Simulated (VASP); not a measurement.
**Density-of-states run, with input and output: V (part 1 of 2)**

- system: V (Im-3m, 1 atom in the cell)
- method: Kohn-Sham DFT of a periodic cell, r2SCAN, DFT+U, VASP PAW PBE potentials, recommended, spin-polarised (VASP 6.6.1)

The structure derives from an entry of the Crystallography Open Database.

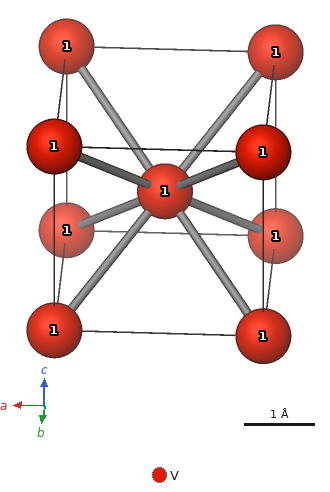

Figure 1. The structure (ball-and-stick view of the cell 2 times as large as that of the calculation, set on its symmetry axes, seen at an oblique angle; atoms are numbered from 1 in the order of the input). Near neighbours in the crystal (not all of them lie inside the picture): V has 8 V at 2.62 Å.

INCAR:
```
PREC = Accurate
ENCUT = 450
EDIFF = 1E-6
ISMEAR = -5
SIGMA = 0.05
LREAL = Auto
LASPH = True
NELM = 150
ALGO = Normal
ISIF = 2
LWAVE = False
LCHARG = False
ISPIN = 2
MAGMOM = 1.87
LORBIT = 11
LMAXMIX = 4
LDAU = True
LDAUTYPE = 2
LDAUL = 2
LDAUU = 4.5
LDAUJ = 0
LDAUPRINT = 1
METAGGA = R2SCAN
LMIXTAU = True
NBANDS = 16
NELMIN = 8
NEDOS = 2001
```

KPOINTS:
```
regular mesh
0
Gamma
  12 12 12
```

POSCAR:
```
V
1.0
   -1.5143500000      1.5143500000      1.5143500000
    1.5143500000     -1.5143500000      1.5143500000
    1.5143500000      1.5143500000     -1.5143500000
V
1
Direct
    0.0000000000      0.0000000000      0.0000000000
```

Command:
```bash
cat potpaw_PBE.64/V_sv/POTCAR > POTCAR
mpirun -np 1 vasp_std > vasp.out
```

OSZICAR:
```
N       E                     dE             d eps       ncg     rms          rms(c)
DAV:   1     0.861728018247E+02    0.86173E+02   -0.62048E+03  4664   0.826E+02
DAV:   2    -0.124534634003E+02   -0.98626E+02   -0.94922E+02  5096   0.263E+02
DAV:   3    -0.139739604761E+02   -0.15205E+01   -0.15189E+01  5288   0.356E+01
DAV:   4    -0.139803583799E+02   -0.63979E-02   -0.63980E-02  5448   0.243E+00
DAV:   5    -0.139804160182E+02   -0.57638E-04   -0.57639E-04  5272   0.216E-01    0.218E+01
DAV:   6    -0.918899024180E+01    0.47914E+01   -0.60622E+00  4688   0.383E+01    0.541E+00
DAV:   7    -0.976692003375E+01   -0.57793E+00   -0.69444E-01  4656   0.902E+00    0.180E+00
DAV:   8    -0.990815299682E+01   -0.14123E+00   -0.48001E-01  5072   0.466E+00    0.196E+00
DAV:   9    -0.997569427692E+01   -0.67541E-01   -0.20968E-01  5072   0.271E+00    0.170E+00
DAV:  10    -0.997885834849E+01   -0.31641E-02   -0.53934E-03  4904   0.560E-01    0.176E+00
DAV:  11    -0.997844571370E+01    0.41263E-03   -0.79496E-04  5136   0.258E-01    0.173E+00
DAV:  12    -0.996135412750E+01    0.17092E-01   -0.27887E-02  4776   0.184E+00    0.171E+00
DAV:  13    -0.996629255000E+01   -0.49384E-02   -0.30014E-02  4896   0.195E+00    0.119E+00
DAV:  14    -0.996785904029E+01   -0.15665E-02   -0.13334E-03  4800   0.355E-01    0.919E-01
DAV:  15    -0.997558866712E+01   -0.77296E-02   -0.18127E-02  4856   0.876E-01    0.222E-01
DAV:  16    -0.997661309593E+01   -0.10244E-02   -0.33238E-03  5176   0.391E-01    0.178E-01
DAV:  17    -0.997666012338E+01   -0.47027E-04   -0.39716E-04  4720   0.144E-01    0.819E-02
DAV:  18    -0.997649429517E+01    0.16583E-03   -0.20629E-04  4848   0.139E-01    0.103E-01
DAV:  19    -0.997641059658E+01    0.83699E-04   -0.39932E-05  4960   0.769E-02    0.115E-01
DAV:  20    -0.997646467993E+01   -0.54083E-04   -0.44629E-05  4904   0.534E-02    0.408E-02
DAV:  21    -0.997649793830E+01   -0.33258E-04   -0.30773E-05  4992   0.407E-02    0.807E-03
DAV:  22    -0.997649708143E+01    0.85687E-06   -0.12095E-06  4376   0.121E-02
   1 F= -.99764971E+01 E0= -.99764971E+01  d E =0.000000E+00  mag=     1.7488
```

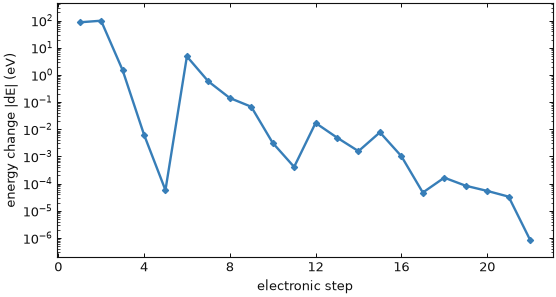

Figure 2. Convergence of the self-consistent field: energy change |dE| against the electronic step. It takes 22 electronic steps. The density is held fixed in the first few steps, and dE rises again when its update begins.

Parts of OUTCAR:
```
PREC = Accurate
   ENCUT = 450
   EDIFF = 1E-6
   ISMEAR = -5
   LREAL = Auto
   LASPH = True
   NELM = 150
   ISIF = 2
   ISPIN = 2
   LORBIT = 11
   METAGGA = R2SCAN
   NELMIN = 8

 ion  position               nearest neighbor table
   1  0.000  0.000  0.000-

  LATTYP: Found a body centered cubic cell.
 ALAT       =     3.0287000000

  Lattice vectors:

 A1 = (  -1.5143500000,   1.5143500000,   1.5143500000)
 A2 = (   1.5143500000,  -1.5143500000,   1.5143500000)
 A3 = (   1.5143500000,   1.5143500000,  -1.5143500000)

Analysis of symmetry for initial positions (statically):
=====================================================================
 Subroutine PRICEL returns:
 Original cell was already a primitive cell.

 Routine SETGRP: Setting up the symmetry group for a
 body centered cubic supercell.

 Subroutine GETGRP returns: Found 48 space group operations
 (whereof 48 operations were pure point group operations)
 out of a pool of 48 trial point group operations.

The static configuration has the point symmetry O_h .

Analysis of symmetry for dynamics (positions and initial velocities):
=====================================================================
 Subroutine PRICEL returns:
 Original cell was already a primitive cell.

 Routine SETGRP: Setting up the symmetry group for a
 body centered cubic supercell.

 Subroutine GETGRP returns: Found 48 space group operations
 (whereof 48 operations were pure point group operations)
 out of a pool of 48 trial point group operations.

The dynamic configuration has the point symmetry O_h .

Analysis of structural, dynamic, and magnetic symmetry:
=====================================================================
 Subroutine PRICEL returns:
 Original cell was already a primitive cell.

 Routine SETGRP: Setting up the symmetry group for a
 body centered cubic supercell.

 Subroutine GETGRP returns: Found 48 space group operations
 (whereof 48 operations were pure point group operations)
 out of a pool of 48 trial point group operations.

The overall configuration has the point symmetry O_h .

 Subroutine INISYM returns: Found 48 space group operations
 (whereof 48 operations are pure point group operations),
 and found     1 'primitive' translations

----------------------------------------------------------------------------------------

                                     Primitive cell

  volume of cell :      13.8912

  direct lattice vectors                    reciprocal lattice vectors
    -1.514350000  1.514350000  1.514350000     0.000000000  0.330174662  0.330174662
     1.514350000 -1.514350000  1.514350000     0.330174662  0.000000000  0.330174662
     1.514350000  1.514350000 -1.514350000     0.330174662  0.330174662  0.000000000

  length of vectors
     2.622931140  2.622931140  2.622931140     0.466937486  0.466937486  0.466937486

  position of ions in fractional coordinates (direct lattice)
     0.000000000  0.000000000  0.000000000

  ion indices of the primitive-cell ions
   primitive index   ion index
                 1           1

----------------------------------------------------------------------------------------

 KPOINTS: regular mesh

Automatic generation of k-mesh.
 Grid dimensions read from file:
 generate k-points for:   12   12   12

 Generating k-lattice:

  Cartesian coordinates                     Fractional coordinates (reciprocal lattice)
     0.000000000  0.027514555  0.027514555     0.083333333  0.000000000  0.000000000
     0.027514555  0.000000000  0.027514555     0.000000000  0.083333333  0.000000000
     0.027514555  0.027514555  0.000000000     0.000000000  0.000000000  0.083333333

  Length of vectors
     0.038911457  0.038911457  0.038911457

  Shift w.r.t. Gamma in fractional coordinates (k-lattice)
     0.000000000  0.000000000  0.000000000

 TETIRR: Found   1910 inequivalent tetrahedra from    10368

 Subroutine IBZKPT returns following result:
 ===========================================

 Found     72 irreducible k-points:

 Following reciprocal coordinates:
            Coordinates               Weight
  0.000000  0.000000  0.000000      1.000000
  0.083333  0.000000  0.000000     12.000000
  0.166667  0.000000  0.000000     12.000000
  0.250000  0.000000  0.000000     12.000000
  0.333333  0.000000  0.000000     12.000000
  0.416667  0.000000  0.000000     12.000000
  0.500000  0.000000  0.000000      6.000000
  0.083333  0.083333  0.000000     24.000000
  0.166667  0.083333 -0.000000     48.000000
  0.250000  0.083333  0.000000     48.000000
  0.333333  0.083333  0.000000     48.000000
  0.416667  0.083333  0.000000     48.000000
  0.166667  0.166667  0.000000     24.000000
  0.250000  0.166667  0.000000     48.000000
  0.333333  0.166667 -0.000000     48.000000
  0.416667  0.166667 -0.000000     24.000000
  0.250000  0.250000  0.000000     24.000000
  0.333333  0.250000  0.000000     48.000000
  0.333333  0.333333  0.000000      8.000000
  0.083333  0.083333  0.083333      8.000000
  0.166667  0.083333  0.083333     24.000000
  0.250000  0.083333  0.083333     24.000000
  0.333333  0.083333  0.083333     24.000000
  0.416667  0.083333  0.083333     12.000000
 [... further k-points ...]
   k-points           NKPTS =     72   k-points in BZ     NKDIM =     72   number of bands    NBANDS=     16
   number of dos      NEDOS =   2001   number of ions     NIONS =      1
   total plane-waves  NPLWV =   5832
   dimension x,y,z NGX =    18 NGY =   18 NGZ =   18
   dimension x,y,z NGXF=    36 NGYF=   36 NGZF=   36
   ions per type =               1
   NGX,Y,Z   is equivalent  to a cutoff of  11.41, 11.41, 11.41 a.u.
   NGXF,Y,Z  is equivalent  to a cutoff of  22.82, 22.82, 22.82 a.u.
 SYSTEM =  unknown system
   PREC   = accura    normal or accurate (medium, high low for compatibility)
   ISTART =      0    job   : 0-new  1-cont  2-samecut
   ICHARG =      2    charge: 1-file 2-atom 10-const
   ISPIN  =      2    spin polarized calculation?
   LNONCOLLINEAR =      F non collinear calculations
   LSORBIT =      F    spin-orbit coupling
   LASPH  =      T    aspherical Exc in radial PAW
   ENCUT  =  450.0 eV  33.07 Ry    5.75 a.u.   4.54  4.54  4.54*2*pi/ulx,y,z
   NELM   =    150;   NELMIN=  8; NELMDL= -5     # of ELM steps
   EDIFF  = 0.1E-05   stopping-criterion for ELM
   LREAL  =      T    real-space projection
   EDIFFG = 0.1E-04   stopping-criterion for IOM
   NSW    =      0    number of steps for IOM
   IBRION =     -1    ionic relax: 0-MD 1-quasi-New 2-CG
   NFREE  =      0    steps in history (QN), initial steepest desc. (CG)
   ISIF   =      2    stress and relaxation
   ISYM   =      2    0-nonsym 1-usesym 2-fastsym
   POTIM  = 0.5000    time-step for ionic-motion
   TEBEG  =    0.0;   TEEND  =   0.0 temperature during run
   PSTRESS=    0.0 pullay stress
   NELECT =      13.0000    total number of electrons
   NUPDOWN=      -1.0000    fix difference up-down
   EMIN   =  10.00;   EMAX   =-10.00  energy-range for DOS
   EFERMI =   0.00;   METHOD = LEGACY
   ISMEAR =    -5;   SIGMA  =   0.05  broadening in eV -4-tet -1-fermi 0-gaus
   EFERMI_NEDOS =   21; number of points for ismear=-14 and -15
   IALGO  =     38    algorithm
   IMIX   =      4    mixing-type and parameters
     AMIX     =   0.40;   BMIX     =  1.00
     AMIX_MAG =   1.60;   BMIX_MAG =  1.00
  volume/ion in A,a.u.               =      13.89        93.74
  Fermi-wavevector in a.u.,A,eV,Ry     =   1.601313  3.026044 34.888125  2.564205
  Thomas-Fermi vector in A             =   2.698311
   LORBIT       =     11    0 simple, 1 ext, 2 COOP (PROOUT), +10 PAW based schemes
 LDA+U is selected, type is set to LDAUTYPE =  2
   angular momentum for each species LDAUL =     2
   U (eV)           for each species LDAUU =   4.5
   J (eV)           for each species LDAUJ =   0.0
   METAGGA = R2SCAN    functional components
   LHFCALC =     F    Hartree Fock is set to
   AEXX    =    0.0000 exact exchange contribution
   IVDW    =     0    specifies the selected vdW correction
   LEPSILON=     F    determine dielectric tensor
   LRPA    =     F    only Hartree local field effects (RPA)
 spin polarized calculation
 Fermi weights with tetrahedron method with Bloechl corrections
  energy-cutoff  :      450.00
  volume of cell :       13.89
 maximum number of plane-waves:       321
   NGX =  9   NGY =  9   NGZ =  9

 number of electron      12.9999984 magnetization       0.4032768

 Free energy of the ion-electron system (eV)
  ---------------------------------------------------
  ext. energy  EPLUGINS =         0.00000000
  ---------------------------------------------------
  free energy    TOTEN  =       -13.98041602 eV

  energy without entropy =      -13.98041602  energy(sigma->0) =      -13.98041602

atom =   1  type =  1  l = 2

 onsite density matrix

spin component  1

  0.6649  0.0000  0.0000 -0.0000  0.0000
  0.0000  0.6649 -0.0000  0.0000  0.0000
  0.0000 -0.0000  0.1449 -0.0000  0.0000
 -0.0000  0.0000 -0.0000  0.6649 -0.0000
  0.0000  0.0000  0.0000 -0.0000  0.1449

spin component  2

  0.0594 -0.0000 -0.0000  0.0000 -0.0000
 -0.0000  0.0594  0.0000 -0.0000  0.0000
 -0.0000  0.0000  0.2477  0.0000  0.0000
  0.0000 -0.0000  0.0000  0.0594  0.0000
 -0.0000  0.0000  0.0000  0.0000  0.2477

 occupancies and eigenvectors

  o =  0.0594  v =  0.0000  0.0000  0.0000  0.0000  0.0000  1.0000  0.0003  0.0000 -0.0004  0.0000      0.0000  0.0000  0.0000  0.0000  0.0000  0.0000  0.0000  0.0000  0.0000  0.0000
  o =  0.0594  v =  0.0000  0.0000  0.0000  0.0000  0.0000  0.0003 -0.9999 -0.0000  0.0137  0.0000      0.0000  0.0000  0.0000  0.0000  0.0000  0.0000  0.0000  0.0000  0.0000  0.0000
  o =  0.0594  v =  0.0000  0.0000  0.0000  0.0000  0.0000  0.0004  0.0137 -0.0000  0.9999  0.0000      0.0000  0.0000  0.0000  0.0000  0.0000  0.0000  0.0000  0.0000  0.0000  0.0000
  o =  0.1449  v =  0.0000 -0.0000 -0.0042 -0.0000 -1.0000  0.0000  0.0000  0.0000  0.0000  0.0000      0.0000  0.0000  0.0000  0.0000  0.0000  0.0000  0.0000  0.0000  0.0000  0.0000
  o =  0.1449  v =  0.0000  0.0000  1.0000 -0.0000 -0.0042  0.0000  0.0000  0.0000  0.0000  0.0000      0.0000  0.0000  0.0000  0.0000  0.0000  0.0000  0.0000  0.0000  0.0000  0.0000
  o =  0.2477  v =  0.0000  0.0000  0.0000  0.0000  0.0000  0.0000 -0.0000 -1.0000  0.0000  0.0044      0.0000  0.0000  0.0000  0.0000  0.0000  0.0000  0.0000  0.0000  0.0000  0.0000
  o =  0.2477  v =  0.0000  0.0000  0.0000  0.0000  0.0000 -0.0000  0.0000  0.0044  0.0000  1.0000      0.0000  0.0000  0.0000  0.0000  0.0000  0.0000  0.0000  0.0000  0.0000  0.0000
  o =  0.6649  v =  0.0000  0.5844  0.0000  0.8114 -0.0000  0.0000  0.0000  0.0000  0.0000  0.0000      0.0000  0.0000  0.0000  0.0000  0.0000  0.0000  0.0000  0.0000  0.0000  0.0000
  o =  0.6649  v =  0.0000 -0.8114 -0.0000  0.5844  0.0000  0.0000  0.0000  0.0000  0.0000  0.0000      0.0000  0.0000  0.0000  0.0000  0.0000  0.0000  0.0000  0.0000  0.0000  0.0000
  o =  0.6649  v =  1.0000  0.0000  0.0000  0.0000  0.0000  0.0000  0.0000  0.0000  0.0000  0.0000      0.0000  0.0000  0.0000  0.0000  0.0000  0.0000  0.0000  0.0000  0.0000  0.0000

 BZINTS: Fermi energy:   10.502849;   13.000000 electrons
         Band energy:-0.249864E+03;  BLOECHL correction:   -0.040816

 number of electron      12.9999982 magnetization       1.7489275
```
